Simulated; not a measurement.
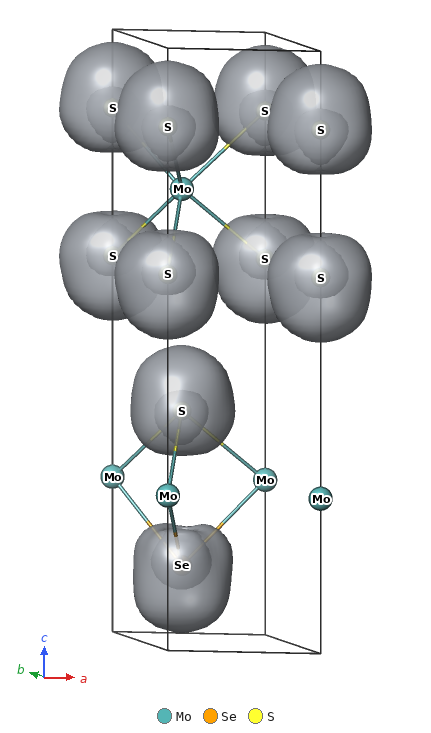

The picture shows: Mo$_{2}$SeS$_{3}$. Isosurface of the ELF at 0.7 (grey), seen at an oblique angle. Core shells and regions of very low density are left out. Sticks mark near contacts.

Space group P3m1; a structure from a database of computed crystals, not necessarily the ambient phase; started from the database structure prototype, which need not be the ambient phase; not relaxed (largest force 0.3 eV/Å); computed pressure about −5 GPa in this cell; computed without spin polarisation.

Theory: DFT, LDA, plane waves, PAW.

Core electrons are frozen (PAW), and the valence fields are smoothed inside the atomic spheres.

What do the ELF domains correspond to?

Answer. The surface consists of three regions wrapped around S (the valence shell of each) and one region wrapped around Se (its valence shell), counted in one cell of 6 atoms. Any copies at cell faces, edges or corners count once. Profiles from the grid: Mo–S (2.40 Å): the ELF peaks at about 0.85 in the valence shell of S, 0.8 Å from its nucleus, and is about 0.45 at the midpoint. Mo–Se (2.52 Å): the ELF is about 0.50 at the midpoint.

The LDA single point behind this (6 atoms in its input) took 5.8 s of wall time on 4 threads of Arm Neoverse V1, with a peak memory of 0.46 GiB. Launch command: `dft run input.yaml --threads 4 --pin off --max-ram 5529MiB --backend cpu --events-out ev --progress --plain --runs-dir out`. The host was shared with other jobs. The program was a development build.
